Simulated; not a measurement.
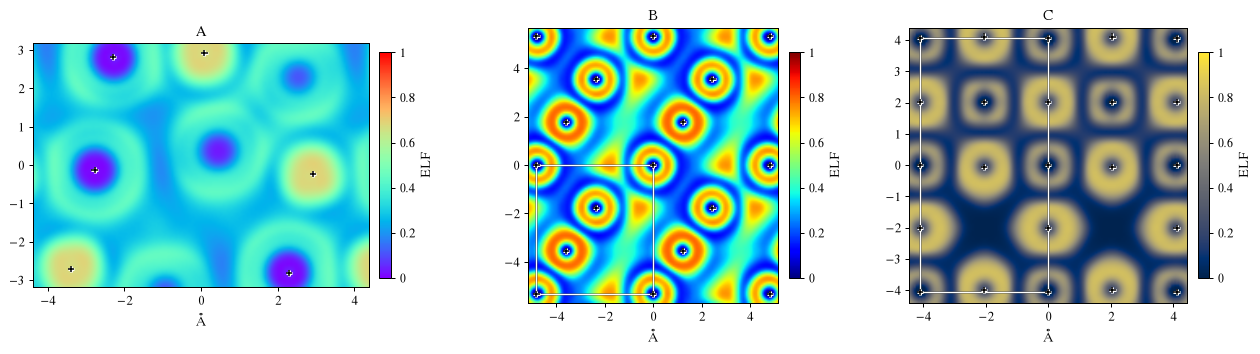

The ELF of 3 systems, each on a plane through atoms (crosses mark nuclei in the plane).

Level of theory: DFT PBEsol, scalar-relativistic, plane waves, PAW.

System 1: GePt, the (111) plane of the conventional cell. Space group Pnma; changed on purpose from its base cell (strain -0.0750 x Voigt [1, -1, 0, 0, 0, 0], atoms carried along); not relaxed (largest force 0.9 eV/Å); computed pressure about 4 GPa in this cell.

```
Ge Pt
1.0
     5.31006    0.00000    0.00000
     0.00000    3.97786    0.00000
     0.00000    0.00000    6.09244
Ge Pt
4 4
Direct
  0.81516 0.75000 0.58802
  0.18484 0.25000 0.41198
  0.68484 0.25000 0.08802
  0.31516 0.75000 0.91198
  0.99924 0.75000 0.19116
  0.00076 0.25000 0.80884
  0.50076 0.25000 0.69116
  0.49924 0.75000 0.30884
```

System 2: Ta2N, the (110) plane of the conventional cell. Space group P-3m1; a cell that goes back to a database of computed crystals (as listed there, or changed since), not necessarily the ambient phase; computed without spin polarisation.

System 3: Ti3O4, the (100) plane of the conventional cell. Space group I4/mmm; a cell that goes back to a database of computed crystals (as listed there, or changed since), not necessarily the ambient phase; computed without spin polarisation.

Which map belongs to which system?

Panel A is system 1, GePt: the plane holds Ge and Pt. Ge–Pt (2.39 Å): the ELF is about 0.40 at the midpoint. Panel B is system 2, Ta2N: the plane holds Ta and N. Ta–N (2.16 Å): the ELF peaks at about 0.80 in the valence shell of N, 0.6 Å from its nucleus, and drops to about 0.20 between the two atoms (no shared electron pair shows on this line). Panel C is system 3, Ti3O4: the plane holds Ti and O. Ti–O (2.02 Å): the ELF peaks at about 0.80 in the valence shell of O, 0.6 Å from its nucleus, and is about 0.15 at the midpoint: no localised pair shows between them.

Wall times: PBEsol single point (2 runs, 3 to 8 atoms), 23 s to 1.7 min each on 1 to 2 threads; PBEsol cell relaxation (7 atoms), 78 s on 2 threads. They ran on various Arm Neoverse and Intel Xeon processors. Launch command of the longest: `dft run input.yaml --threads 2 --pin off --max-ram 5120MiB --backend cpu --events-out ev --progress --plain --runs-dir out`. This isn't a like-for-like benchmark. The hosts were shared, and the program was a development build.
